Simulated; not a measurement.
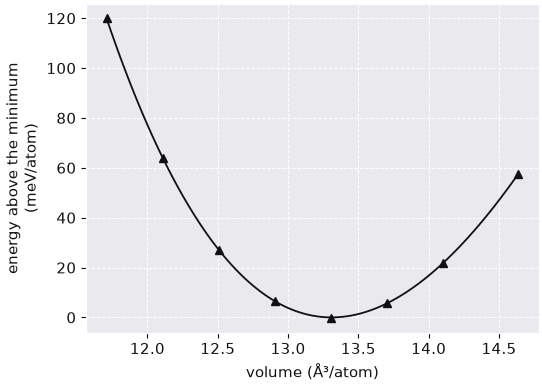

The plot gives the computed energy above the minimum against volume for TiCo, space group Pm-3m (No. 221).

Starting cell:
```yaml
crystal:
  lattice:
    - [2.98559, 0.00000, 0.00000]
    - [0.00000, 2.98559, 0.00000]
    - [0.00000, 0.00000, 2.98559]
  atoms:
    - { symbol: Ti, position: [0.00000, 0.00000, 0.00000] }
    - { symbol: Co, position: [0.50000, 0.50000, 0.50000] }
```

Computed with an electronic-structure code: third-order Birch-Murnaghan fit to density functional energies at scaled volumes of the given relaxed cell, shape and atoms relaxed at each volume (as far as symmetry leaves them free); energies count from the fitted minimum; plane waves with PAW datasets, Γ-centred k mesh. Level: PBE, collinear spin. The state reached is ferromagnetic.

| setting | value |
| --- | --- |
| wave cutoff | 420 eV |
| k mesh | 14×14×14 |
| occupations | Gaussian |
| smearing width | 0.1 eV |

From this curve and the settings, what does the calculation give for the pressure and largest moment at the same points?

The pressure falls from 26.81 GPa at volume 11.710 Å³/atom to −12.85 GPa at 14.637 Å³/atom, and changes sign near 13.31 Å³/atom. The largest moment rises from 0.58 μB at volume 11.710 Å³/atom to 1.15 μB at 14.637 Å³/atom.

```
volume (Å³/atom)  pressure (GPa)  largest moment (μB)
          11.710           26.81                 0.58
          12.109           18.40                 0.70
          12.508           11.34                 0.83
          12.907            5.28                 0.92
          13.306           -0.01                 0.99
          13.706           -4.58                 1.04
          14.105           -8.50                 1.09
          14.637          -12.85                 1.15
```

Wall time of the runs with 2 atoms in the input, where recorded: PBE single point (7 runs), 18 to 23 s each; PBE cell relaxation, 45 s. They ran on one thread of Arm Neoverse N1. Launch command: `dft run input.yaml --threads 1 --pin off --max-ram 2560MiB --backend cpu --events-out ev --progress --plain --runs-dir out`. The times give a sense of scale, and aren't a controlled comparison. The hosts were shared, so the times are rough. The program was a development build.
